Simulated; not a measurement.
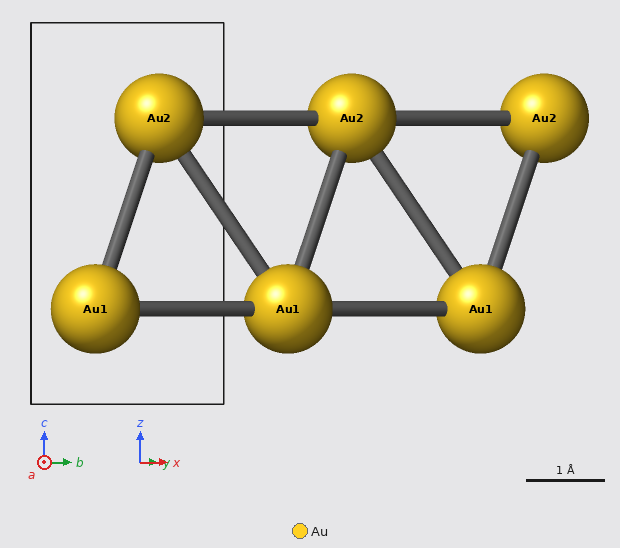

Energy scan for solid Au (Cmcm), in which the ratio of the cell's length along z to its lengths across, counted as 1 for the reference, is changed at fixed volume (a c/a path), with the atoms kept at their fractional coordinates. x, y and z are the Cartesian axes of the input. The picture shows the reference cell. The picture is a ball-and-stick view of the cell of the calculation, repeated 2 × 3 × 1 with one cell outlined, seen along the a axis.

The calculation used DFT r2SCAN, scalar-relativistic, plane waves, PAW. Settings: plane-wave cutoff 500 eV; k-point mesh 22 × 22 × 12; occupations gaussian; smearing width 0.15 eV; no spin polarisation. Energies (free energies at the smearing named) are counted from the cell as listed in its source, which wasn't relaxed.

```
CELL_PARAMETERS angstrom
1.41131 -2.55593 0.00000
1.41131 2.55593 0.00000
0.00000 0.00000 4.89317
ATOMIC_POSITIONS crystal
Au 0.66533 0.33467 0.25000
Au 0.33467 0.66533 0.75000
```

Question: Predict the energy profile (the relative ratio: 0.80, 0.85, 0.92, 0.96, 1.00, 1.05, 1.10, 1.20, 1.30).

Answer:
```
axial ratio over its reference value  energy change (meV/atom)
                                0.80                     101.5
                                0.85                      54.4
                                0.92                      13.7
                                0.96                       2.3
                                1.00                       0.0
                                1.05                      10.7
                                1.10                      34.0
                                1.20                     123.5
                                1.30                     253.0
```

Of the computed points the lowest is at the relative ratio 1.00, 0.0 meV/atom. The distortion keeps the space group Cmcm. At the relative ratio 1.30 the cell of the drawing goes a 2.920 → 2.675 Å, b 2.920 → 2.675 Å, c 4.893 → 5.828 Å.

Cost: 8 of the runs behind this (r2SCAN single point; inputs of 2 atoms) took 30 to 92 s of wall time each (median 83 s), on one thread of Intel Xeon 6975P-C (Granite Rapids) or Intel Xeon Platinum 8259CL (Skylake/Cascade Lake). Launch command: `dft run input.yaml --threads 1 --pin off --max-ram 2560MiB --backend cpu --events-out ev --progress --plain --runs-dir out`. The hosts were shared, and the program was a development build.
